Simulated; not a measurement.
# Run report: Si₃N₄, band-structure calculation (part 2 of 2)

The same run, continued: Si₃N₄ (14 atoms in the cell); DFT, r2SCAN, plane waves, PAW, no spin polarisation; cutoff 500 eV, 6×6×6 k-mesh, fixed occupations. The structure derives from a Materials Project entry. The geometry comes from this level: r2SCAN.

Geometry of the input (Å; fractional positions):
```
-3.2214  3.2214  3.2214
3.2214  -3.2214  3.2214
3.2214  3.2214  -3.2214
Si 0.3750  0.2500  0.6250
Si 0.6250  0.3750  0.2500
Si 0.8750  0.1250  0.7500
Si 0.2500  0.6250  0.3750
Si 0.7500  0.8750  0.1250
Si 0.1250  0.7500  0.8750
N  0.5000  -0.0000  0.0625
N  0.5625  0.5000  0.0000
N  0.9375  0.9375  0.9375
N  0.0000  0.5625  0.5000
N  0.4375  0.4375  0.4375
N  0.0000  0.0625  0.5000
N  0.5000  0.0000  0.5625
N  0.0625  0.5000  0.0000
```

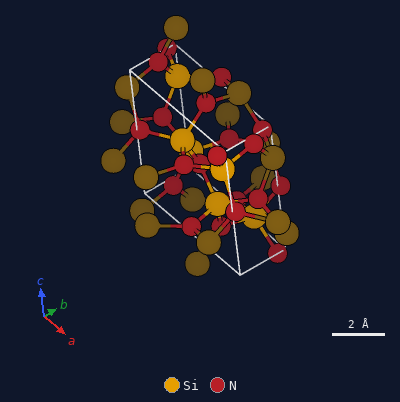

*The input geometry (ball-and-stick view of the cell of the calculation, seen slightly off an axis; neighbours outside the cell are drawn fainter). An atom can appear more than once, as a periodic image.*

What the program printed, continued
```
--- Stress (GPa, compression-positive) ---
        0.004169      -0.000000       0.000000
       -0.000000       0.004169       0.000000
        0.000000       0.000000       0.004169
  P = ⅓ Tr σ = 0.0042 GPa (0.042 kbar)
--- Band table (eV; the first three rows and the last of 16) ---
  k-point 0: bands = ["-9.8732", "-6.9388", "-6.9388", "-6.9388", "-6.4469", "-6.4469", "-6.4469", "-5.7530", "-0.7473", "-0.7473", "0.3535", "0.3535", "0.3535", "3.4587", "3.4587", "3.4587", "3.8466", "5.1524", "5.1524", "5.1717", "5.1717", "5.1717", "6.3116", "6.3116", "6.3116", "7.2944", "7.2944", "7.2944", "9.1286", "9.1286", "9.1286", "9.2082", "14.5671", "14.5671", "14.6839", "14.6839", "14.6839", "14.7792", "15.9419"]
  k-point 1: bands = ["-9.7327", "-7.1921", "-7.0223", "-7.0060", "-6.5077", "-6.4508", "-6.3800", "-5.7511", "-0.5333", "-0.4605", "0.4936", "0.5608", "0.6475", "3.0708", "3.3039", "3.5405", "4.2536", "4.7638", "4.8411", "5.0233", "5.1516", "5.3524", "5.9060", "6.1672", "6.2509", "7.2216", "7.2929", "7.3388", "8.7573", "8.9496", "9.1624", "9.1738", "14.1031", "14.2587", "14.9067", "15.1901", "15.2449", "15.4553", "16.3333"]
  k-point 2: bands = ["-9.3223", "-7.8982", "-7.1405", "-7.1244", "-6.5252", "-6.4763", "-6.2057", "-5.8179", "0.0071", "0.0300", "0.8178", "0.9333", "1.5693", "2.5865", "3.3534", "3.5191", "3.8624", "4.2820", "4.5818", "4.6373", "4.8835", "5.4090", "5.5161", "5.9728", "6.1738", "7.0463", "7.0900", "7.5729", "7.9223", "8.4684", "9.2347", "9.2349", "14.4444", "14.5031", "15.4593", "15.9604", "15.9904", "16.1613", "16.8580"]
  k-point 15: bands = ["-7.6271", "-7.6271", "-7.6271", "-7.6271", "-7.6271", "-7.6271", "-5.9043", "-5.9043", "1.9314", "1.9314", "1.9314", "1.9314", "1.9314", "1.9314", "3.6333", "3.6333", "3.6333", "3.6333", "3.6333", "3.6333", "4.7881", "4.7881", "4.7881", "4.7881", "7.3116", "7.3116", "7.3116", "7.3116", "7.3116", "7.3116", "8.0392", "8.0392", "15.4031", "15.4031", "15.4031", "15.4031", "15.4031", "15.4031", "18.8096"]
```

File bands.tsv
```
# k_distance	band_0	band_1	band_2	band_3	band_4	band_5	band_6	band_7	band_8	band_9	band_10	band_11	band_12	band_13	band_14	band_15	band_16	band_17	band_18	band_19	band_20	band_21	band_22	band_23	band_24	band_25	band_26	band_27	band_28	band_29	band_30	band_31	band_32	band_33	band_34	band_35	band_36	band_37	band_38
# fermi_ev = 9.288311
# lock_threshold_ev = 1e-6
# [0, 0, 0] at k_distance = 0.000000
# [0.5, -0.5, 0.5] at k_distance = 0.975233
# [0, 0, 0.5] at k_distance = 1.664827
# [0.25, 0.25, 0.25] at k_distance = 2.152444
# [-0.005208, 0.333333, 0.333333] at k_distance = 2.439864
# [0.145833, 0.145833, -0.145833] at k_distance = 3.165374
# [0, 0, 0.2] at k_distance = 3.561598
# levels_relative_to = fermi_ev
# free_energy_ev = -6929.458454
# largest_residual_norms_ev = 8.463e-4 9.520e-4 1.071e-3 1.070e-3 1.014e-3 1.033e-3 9.619e-4 1.052e-3 1.069e-3 1.093e-3 1.310e-3 1.477e-3 1.542e-3 1.026e-3 1.090e-3 1.223e-3 1.122e-3 1.306e-3 1.174e-3 1.235e-3 6.000e-4 6.904e-4 4.454e-4 4.771e-4 7.281e-4 7.596e-4 7.883e-4 8.105e-4 5.940e-4 7.967e-4 7.677e-4 7.948e-4 1.257e-3 2.744e-3 1.399e-3 1.433e-3 1.874e-3 1.635e-3 3.511e-3
0.000000	-19.161496	-16.227147	-16.227147	-16.227147	-15.735201	-15.735201	-15.735201	-15.041350	-10.035625	-10.035625	-8.934762	-8.934762	-8.934762	-5.829572	-5.829572	-5.829572	-5.441696	-4.135867	-4.135867	-4.116638	-4.116638	-4.116638	-2.976676	-2.976676	-2.976676	-1.993863	-1.993863	-1.993863	-0.159737	-0.159737	-0.159737	-0.080148	5.278819	5.278819	5.395551	5.395551	5.395551	5.490896	6.653633
0.975233	-16.915429	-16.915429	-16.915429	-16.915429	-16.915429	-16.915429	-15.192606	-15.192606	-7.356907	-7.356907	-7.356907	-7.356907	-7.356907	-7.356907	-5.654991	-5.654991	-5.654991	-5.654991	-5.654991	-5.654991	-4.500242	-4.500242	-4.500242	-4.500242	-1.976715	-1.976715	-1.976715	-1.976715	-1.976715	-1.976715	-1.249097	-1.249097	6.114807	6.114807	6.114807	6.114807	6.114807	6.114807	9.521318
1.664827	-17.968822	-17.968822	-16.471774	-16.471774	-15.798116	-15.798116	-15.277409	-15.277409	-8.919848	-8.919848	-8.332130	-8.332130	-6.551318	-6.551318	-6.369278	-6.369278	-5.498596	-5.498596	-4.855802	-4.855802	-4.478227	-4.478227	-3.207129	-3.207129	-2.889241	-2.889241	-2.045958	-2.045958	-1.311354	-1.311354	-0.016120	-0.016120	5.648656	5.648656	6.744575	6.744575	7.124617	7.124617	7.971467
2.152444	-17.449894	-17.449894	-17.449894	-17.449894	-15.282116	-15.282116	-15.282116	-15.282116	-9.077479	-9.077479	-7.327573	-7.327573	-7.327573	-7.327573	-6.841548	-6.841548	-5.130975	-5.130975	-5.130975	-5.130975	-4.081579	-4.081579	-3.639396	-3.639396	-2.526464	-2.526464	-2.526464	-2.526464	-0.563606	-0.563606	-0.563606	-0.563606	6.473946	6.473946	7.413538	7.413538	7.413538	7.413538	7.588150
2.439864	-17.634040	-17.618169	-17.580868	-16.512788	-15.525208	-15.520153	-15.386009	-15.336592	-8.861287	-8.857684	-8.283096	-7.302009	-7.282318	-6.639326	-6.346331	-6.339970	-5.734372	-5.229211	-5.214616	-4.906998	-4.307030	-4.300736	-3.602728	-3.596523	-2.711025	-2.441684	-2.427821	-2.301558	-0.984408	-0.973383	-0.764815	-0.000044	5.862145	5.867746	7.111083	7.344052	7.354760	7.378197	7.964828
3.165374	-18.946899	-16.437628	-16.383126	-16.383126	-15.994306	-15.636123	-15.636123	-15.074258	-9.790706	-9.468109	-8.799535	-8.539416	-8.539416	-6.441770	-5.712511	-5.712511	-5.072903	-4.573183	-4.573183	-4.534637	-4.189211	-3.787304	-3.510845	-3.186768	-3.186768	-2.081499	-2.081499	-1.862338	-0.599162	-0.390264	-0.223856	-0.223856	4.737347	4.860441	5.792578	5.792578	6.192792	6.860011	7.200676
3.561598	-18.959810	-16.597228	-16.336534	-16.318191	-15.804331	-15.742185	-15.640447	-15.044451	-9.732211	-9.650437	-8.737023	-8.648230	-8.504538	-6.340969	-5.993369	-5.721320	-4.965127	-4.680537	-4.528468	-4.321907	-4.136557	-3.905597	-3.533291	-3.178095	-3.054504	-2.098429	-2.016579	-1.919714	-0.676380	-0.426431	-0.112529	-0.104604	4.812120	4.966650	5.708745	6.043294	6.119469	6.324584	7.195368
```

File v_z.tsv
```
# z_ang	v_es[eV]	v_tot[eV]
# format = dft-planar-average/11
# xc	r2scan
# density_cutoff_ev	2000
# datasets	Si=:simpson_from_first_knot:soft:shift=0	N=:simpson_from_first_knot:soft:shift=0
# lattice	-3.221376074	3.221376074	3.221376074
# lattice	3.221376074	-3.221376074	3.221376074
# lattice	3.221376074	3.221376074	-3.221376074
# sites	14
# site	14	1.610688037	2.416032056	0.000000000
# site	14	0.000000000	1.610688037	2.416032056
# site	14	0.000000000	4.832064111	0.805344019
# site	14	2.416032056	0.000000000	1.610688037
# site	14	0.805344019	0.000000000	4.832064111
# site	14	4.832064111	0.805344019	0.000000000
# site	7	-1.409329156	1.812046918	1.409329156
# site	7	-0.201358881	0.201358881	3.422734955
# site	7	3.020017193	3.020017193	3.020017193
# site	7	3.422734955	-0.201358881	0.201358881
# site	7	1.409329156	1.409329156	1.409329156
# site	7	1.812046918	1.409329156	-1.409329156
# site	7	0.201358881	3.422734955	-0.201358881
# site	7	1.409329156	-1.409329156	1.812046918
0.000000	-4.022052e-1	-1.407038e1
0.123991	-2.289887e-1	-1.383532e1
0.247982	2.519366e-1	-1.320622e1
0.371972	9.276478e-1	-1.229051e1
0.495963	1.652109e0	-1.118660e1
0.619954	2.315211e0	-1.004023e1
0.743945	2.866345e0	-8.951475e0
0.867936	3.270930e0	-8.004537e0
0.991927	3.504200e0	-7.285785e0
1.115917	3.622248e0	-6.755767e0
1.239908	3.660351e0	-6.418302e0
1.363899	3.644912e0	-6.303133e0
1.487890	3.653817e0	-6.337283e0
1.611881	3.651644e0	-6.558080e0
1.735872	3.573320e0	-7.000622e0
1.859862	3.407063e0	-7.616688e0
1.983853	3.089926e0	-8.452740e0
2.107844	2.606445e0	-9.484776e0
2.231835	1.995723e0	-1.061042e1
2.355826	1.292089e0	-1.175338e1
2.479816	5.746951e-1	-1.277918e1
2.603807	-2.150383e-2	-1.356210e1
2.727798	-3.583046e-1	-1.400996e1
2.851789	-3.583046e-1	-1.400996e1
2.975780	-2.150383e-2	-1.356210e1
3.099771	5.746951e-1	-1.277918e1
3.223761	1.292089e0	-1.175338e1
3.347752	1.995723e0	-1.061042e1
3.471743	2.606445e0	-9.484776e0
3.595734	3.089926e0	-8.452740e0
3.719725	3.407063e0	-7.616688e0
3.843716	3.573320e0	-7.000622e0
3.967706	3.651644e0	-6.558080e0
4.091697	3.653817e0	-6.337283e0
4.215688	3.644912e0	-6.303133e0
4.339679	3.660351e0	-6.418302e0
4.463670	3.622248e0	-6.755767e0
4.587660	3.504200e0	-7.285785e0
4.711651	3.270930e0	-8.004537e0
4.835642	2.866345e0	-8.951475e0
4.959633	2.315211e0	-1.004023e1
5.083624	1.652109e0	-1.118660e1
5.207615	9.276478e-1	-1.229051e1
5.331605	2.519366e-1	-1.320622e1
5.455596	-2.289887e-1	-1.383532e1
```

Key numbers

| quantity | value |
| --- | --- |
| outcome | converged |
| space group (tolerance 0.01 Å) | I-43d (220) |
| electrons treated | 64 |
| free energy | −6929.4585 eV |
| Fermi energy | 9.288 eV |
| gap on the k-point mesh | 4.75 eV |
| pressure | 0.00 GPa |
| largest force (length of the vector) | 0.001 eV/Å |
| hardware | 1 × NVIDIA H100 80GB HBM3, 2 threads of AMD EPYC (Zen 3), 144 GiB of memory available, shared host |
| wall time | 3.8 s (CPU time 4.7 s) |
| peak memory | 1.5 GiB |
